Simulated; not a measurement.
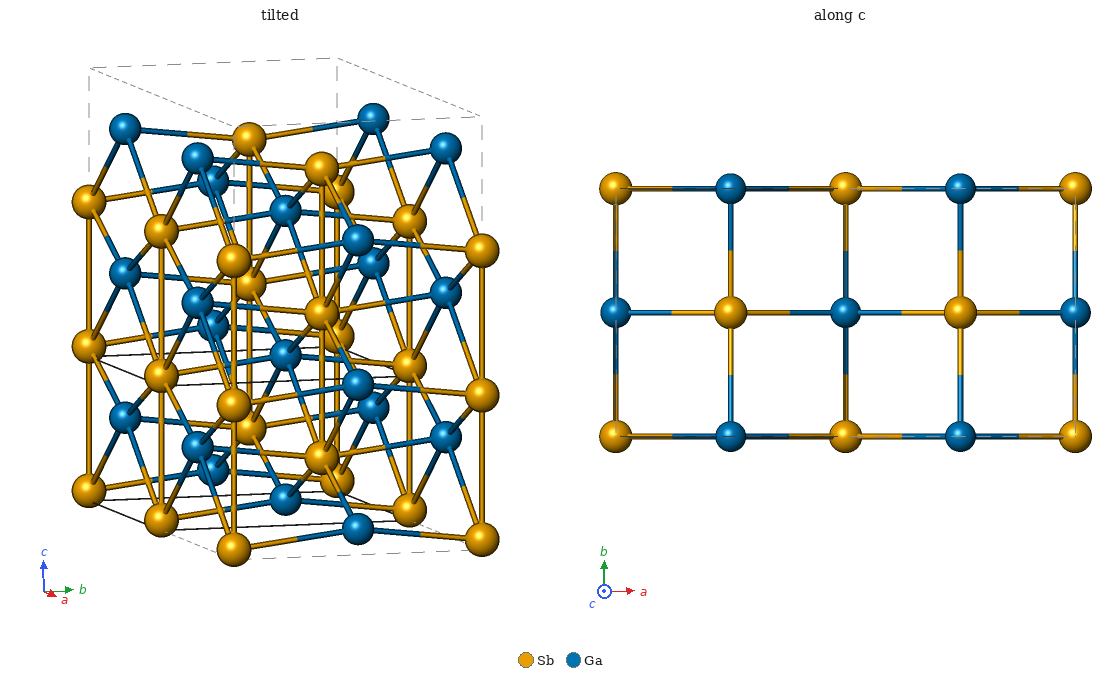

Ball-and-stick representation of a periodic structure, projected slightly off an axis and along the c axis. Solid lines give the unit cell, repeated here 2×1×3 times. Cell: a = 5.293 Å, b = 5.708 Å, c = 3.194 Å, α = 90.00°, β = 90.00°, γ = 90.00°.

Summary of the structure:

Chemical formula GaSb. Within 0.01 Å the space group is Imm2 (No. 44), body-centred orthorhombic. In the cell are 2 Ga, 2 Sb, which makes 2 formula units.

Its origin is a structure listed in the Materials Project. The final geometry of a relaxation with DFT PBE, scalar-relativistic, plane waves, PAW is shown.

Time and hardware: a run of the PBE cell relaxation behind this took 6.2 min (wall time) on 2 threads of Arm Neoverse V2. Shared host; development build.
